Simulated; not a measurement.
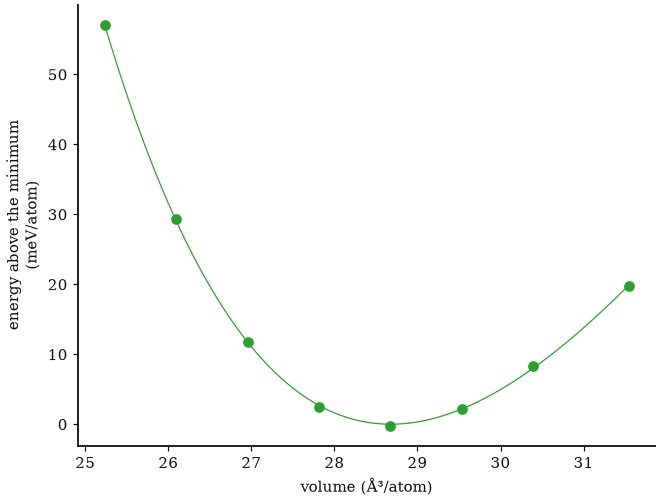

The plot gives the computed energy above the minimum against volume for HfTe₂, space group P-3m1 (No. 164).

The given structure:
```
Hf Te
1.0
     3.88864    0.00000    0.00000
    -1.94432    3.36766    0.00000
     0.00000    0.00000    6.56880
Hf Te
1 2
Direct
  0.00000 0.00000 0.00000
  0.33333 0.66667 0.27278
  0.66667 0.33333 0.72722
```

Method: third-order Birch-Murnaghan fit to density functional energies at scaled volumes of the given relaxed cell, shape and atoms relaxed at each volume (as far as symmetry leaves them free); energies count from the fitted minimum; plane waves with PAW datasets, Γ-centred k mesh. Level: PBE with D3(BJ), no spin polarisation.

- wave cutoff: 420 eV
- k mesh: 12×12×6
- occupations: Gaussian
- smearing width: 0.1 eV

From this curve and the settings, what does the calculation give for the pressure at the same points?

The pressure falls from 6.16 GPa at volume 25.233 Å³/atom to −1.81 GPa at 31.542 Å³/atom, and changes sign near 28.7 Å³/atom.

```tsv
volume (Å³/atom)	pressure (GPa)
25.233	6.16
26.093	4.12
26.954	2.43
27.814	1.04
28.674	-0.01
29.534	-0.86
30.395	-1.45
31.542	-1.81
```

Keep in mind: pressure derivative unusual.

Wall-clock times with 3 atoms in the input, where recorded: PBE+D3(BJ) cell relaxation, 27 s; PBE+D3(BJ) fixed-volume relaxation (7 runs), 49 to 68 s each. They ran on one thread of Arm Neoverse V2. The times give a sense of scale, and aren't a controlled comparison. The hosts were shared with other jobs. The program was a development build.
